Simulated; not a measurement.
WS2 and related structures: several calculations on one system

Part 1: Relaxation

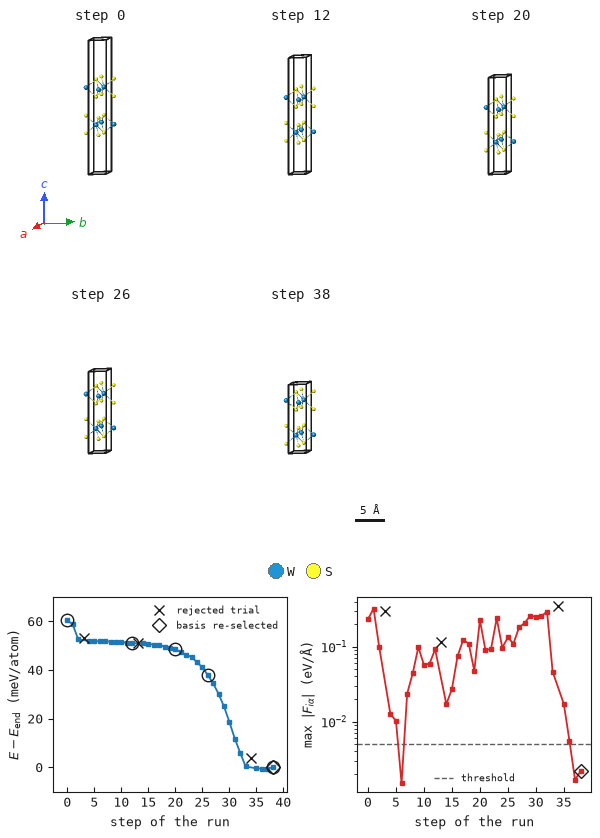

Frames of a relaxation of crystalline WS2 (set up in P-3m1), marked on the history of the run. Style: ball-and-stick. Shown: the cell of the calculation, slightly off an axis.

Level of theory: DFT PBE+D3(BJ), scalar-relativistic, plane waves, PAW.

Input
```yaml
crystal:
  lattice:
    - [3.1832085602, 0.0, 0.0]
    - [-1.5916042801, 2.7567394786, 0.0]
    - [0.0, 0.0, 23.66876325]
  atoms:
    - { symbol: W, position: [0.33333333, 0.66666667, 0.63731754] }
    - { symbol: W, position: [0.66666667, 0.33333333, 0.36268246] }
    - { symbol: S, position: [0.33333333, 0.66666667, 0.29681611] }
    - { symbol: S, position: [0.66666667, 0.33333333, 0.57144183] }
    - { symbol: S, position: [0.33333333, 0.66666667, 0.42855817] }
    - { symbol: S, position: [0.66666667, 0.33333333, 0.70318389] }
basis:
  ecutwfc: 420
kpoints:
  mp_grid: { grid: [12, 12, 2] }
hamiltonian:
  xc: pbe
  dispersion: d3bj
scf:
  occupations: { method: gaussian, width: 0.02 }
output:
  forces: true
  stress: true
  eigenvalues: true
relax:
  adjacent_minimum: "off"
  f_tol: 0.005
  max_steps: 80
  cell: { stress_tol: 0.05 }
```

Run as
```bash
dft run input.yaml --threads 4 --pin off --max-ram 6144MiB --backend cpu --events-out ev --progress --plain --runs-dir out
```

Q: Describe the path.

A: Over 34 accepted moves (38 points after the start) the energy falls by 60.4 meV per atom. Largest force component: 0.23 eV/Å at the start, 0.0022 eV/Å at the end. Pressure: −0.55 GPa at the start and 0.00 GPa at the end. The line search rejected the trial steps at points 3, 13, 34 of the run, counted from 0. The SCF was repeated once at an unchanged geometry on a basis and grid sized afresh for the cell, which shifted the energy by 0.5 meV per atom at most. The largest moves relative to the cell, 2.14 Å, are those of S3 and S6. S3 goes along −c. Largest moves by element: S 2.14 Å, W 1.37 Å. Cell: a = b 3.183 → 3.154 Å (−0.9 %), c 23.669 → 12.145 Å (−48.7 %). Volume −49.6 %. Some distances before and after: W1–W1 3.183 → 3.154 Å. The space group (tolerance 0.01 Å) goes from P-3m1 (No. 164) to P6_3/mmc (No. 194). Energy changes below include the shifts from bases selected anew. From step 0 to 12: S atoms move most (0.42 Å), volume −14.5 %, energy −9.3 meV per atom. From step 12 to 20: S atoms move most (0.75 Å), volume −16.8 %, energy −2.4 meV per atom. From step 20 to 26: S atoms move most (0.71 Å), volume −15.5 %, energy −10.6 meV per atom. From step 26 to 38: S atoms move most (0.76 Å), volume −16.2 %, energy −38.0 meV per atom.

```tsv
step	E − E(0), meV/atom	largest force component, eV/Å	pressure, GPa	volume, Å³/atom	note
0	0.00	0.2337	-0.55	34.617	
1	-1.66	0.3204	0.38	32.697	
2	-7.81	0.0993	-0.16	33.578	
3	-7.39	0.3004	0.91	33.572	rejected
4	-8.42	0.0127	0.02	33.651	
5	-8.54	0.0102	-0.01	33.695	
6	-8.55	0.0015	0.00	33.638	
7	-8.60	0.0236	0.01	33.368	
8	-8.66	0.0443	0.04	32.984	
9	-8.80	0.0986	0.18	31.943	
10	-8.87	0.0571	0.08	31.910	
11	-9.12	0.0595	0.13	30.832	
13	-9.33	0.1165	-0.23	29.400	rejected
14	-9.46	0.0171	-0.08	29.671	
16	-9.89	0.0742	0.19	28.225	
17	-10.18	0.1227	0.41	27.219	
19	-11.46	0.0475	0.09	25.593	
20	-11.77	0.2264	0.48	24.620	
22	-14.13	0.0938	0.00	23.233	
23	-15.00	0.2388	0.66	22.627	
25	-19.30	0.1327	0.64	21.247	
26	-22.42	0.1098	0.16	20.803	
28	-30.18	0.2069	0.34	19.709	
29	-35.34	0.2588	0.53	19.197	
31	-48.54	0.2557	0.55	18.237	
32	-54.34	0.2941	0.08	17.837	
34	-56.49	0.3526	3.14	16.961	rejected
35	-60.82	0.0172	0.01	17.451	
37	-60.90	0.0017	0.01	17.439	
38	-60.38	0.0022	0.00	17.439	same geometry, new basis
```

Part 2: Relaxation

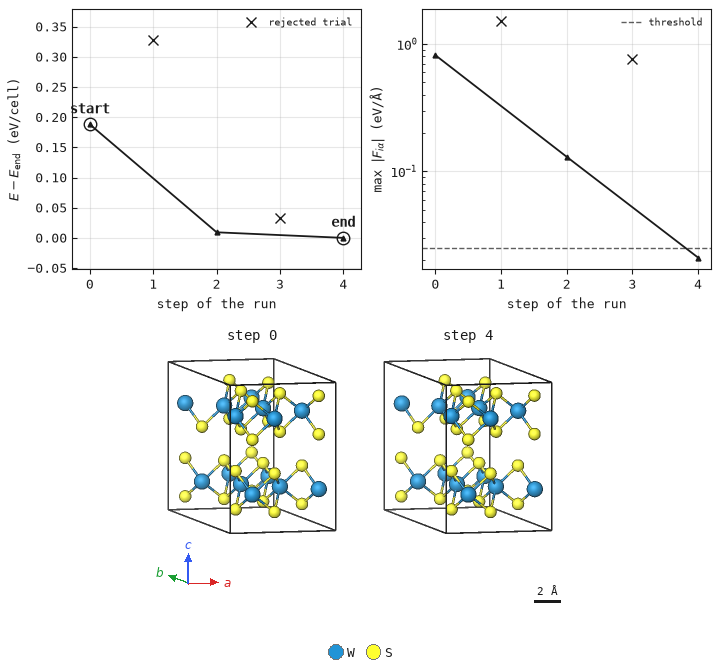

First and last geometry of a relaxation of a defect cell of composition W14S27, with the history of the run. The picture is a ball-and-stick view of the cell of the calculation, seen from a free direction.

Case: S vacancy (site f), charge +0, atoms relaxed at the host's cell.

All numbers below come from DFT PBE+D3(BJ), scalar-relativistic, plane waves, PAW. (plane-wave cutoff 420 eV; k-point mesh 2 × 2 × 2; occupations gaussian; smearing width 0.01 eV; no spin polarisation; atoms relaxed in a fixed cell; force threshold 0.025 eV/Å; at most 45 steps)

### Did the run converge, and what did it change?

It converged. The largest moves, 0.070 Å, are those of W and S atoms. By element the largest moves are W 0.070 Å, S 0.070 Å. The cell doesn't change. Near-neighbour distances that change, for instance: W–W 3.154 → 3.040 Å, W–W 3.154 → 3.221 Å, S–W 2.407 → 2.439 Å, S–W 2.407 → 2.382 Å. Bond angles that change, for instance: S–W–S 135.6° → 132.9°, W–S–W 81.9° → 79.3°, S–W–S 81.9° → 79.8°. The energy falls by 0.188 eV per cell of the calculation in 2 accepted moves (4 points after the start). The largest force component goes from 0.82 to 0.021 eV/Å. The line search rejected the trial steps at points 1, 3 of the run, counted from 0. The run took 110 s on 4 threads of Arm Neoverse V1 (shared host), peak memory 3 GiB.

```csv
step,"E − E(0), meV/atom","largest force component, eV/Å",note
0,0.00,0.8177,
1,3.40,1.5289,rejected
2,-4.36,0.1302,
3,-3.77,0.7652,rejected
4,-4.58,0.0211,
```

Limits of the set-up: the periodic images lie only 8.3 Å apart, so the values are limited by the cell's size.

Part 3: Defect

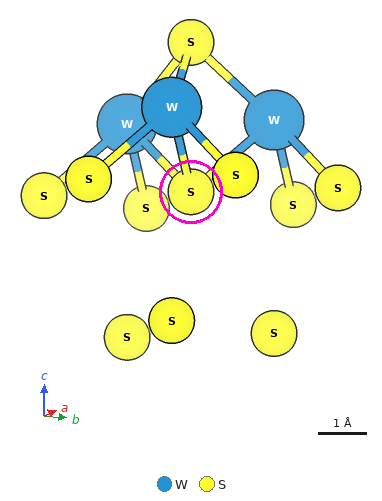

Perfect WS₂. A ball-and-stick model of the atoms within 3.8 Å of one point, seen from a free direction.

All numbers below come from an electronic-structure code, DFT PBE+D3(BJ), scalar-relativistic, plane waves, PAW. Set-up: plane-wave cutoff 420 eV; k-point mesh 2 × 2 × 2; occupations gaussian; smearing width 0.01 eV; collinear spin. The cell is small and the k-mesh coarse, so the numbers are rough. A uniform background neutralises the charged cell. The axes drawn are those of the host's conventional cell.

A sulfur atom is taken out (a vacancy) at the ringed place, in charge state −1. The supercell has 42 sites, and the atoms are relaxed at the host's cell.

Predict the relaxed surroundings of the defect.

Answer. Around the empty S site the host had 3 W at 2.41 Å; after relaxation the nearest atoms are 3 W at 2.38 Å. Of the host's atoms, a sulfur atom moves furthest from its site, by 0.07 Å.

The relaxed defect, seen from the same direction:

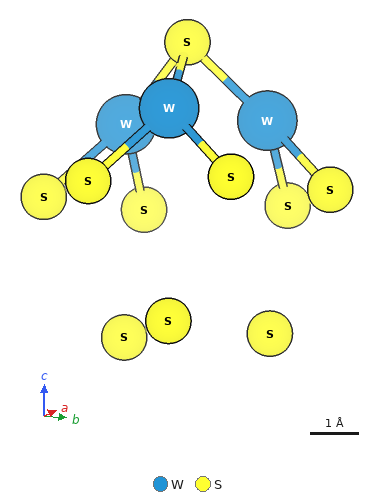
